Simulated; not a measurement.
Structure data:

```
P
1.0
     3.28373    0.00000    0.00000
     0.00000   34.85703    0.00000
     0.00000    0.00000    4.63208
P
4
Direct
  0.04307 0.47432 0.54897
  0.00000 0.52974 0.40785
  0.50000 0.52974 0.09215
  0.50000 0.47026 0.90785
```

> What would you see if this were drawn?

The element is phosphorus. The cell holds four atoms.

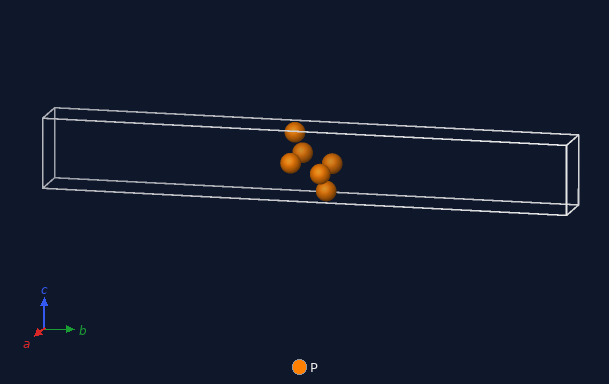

We look at a spheres-only model of the crystal slightly off an axis. Atoms at the boundary of the simulation cell (the box) are drawn once for each face, edge or corner they touch. Colours: phosphorus orange.

It goes back to a structure listed in the Materials Project. The cell was then strained or its atoms displaced on purpose. It was run through an electronic-structure code as a DFT input.

At this level of theory the run's own cell isn't at rest (force components up to 2.7 eV/Å), so its distances can differ from those at equilibrium, the more so the softer the solid.

Cost: the r2SCAN single point behind this (4 atoms in its input) took 65 s (wall time) on one thread of Arm Neoverse V2, with a peak memory of 1.4 GiB. The host was shared, so the time is rough. The program was a development build.
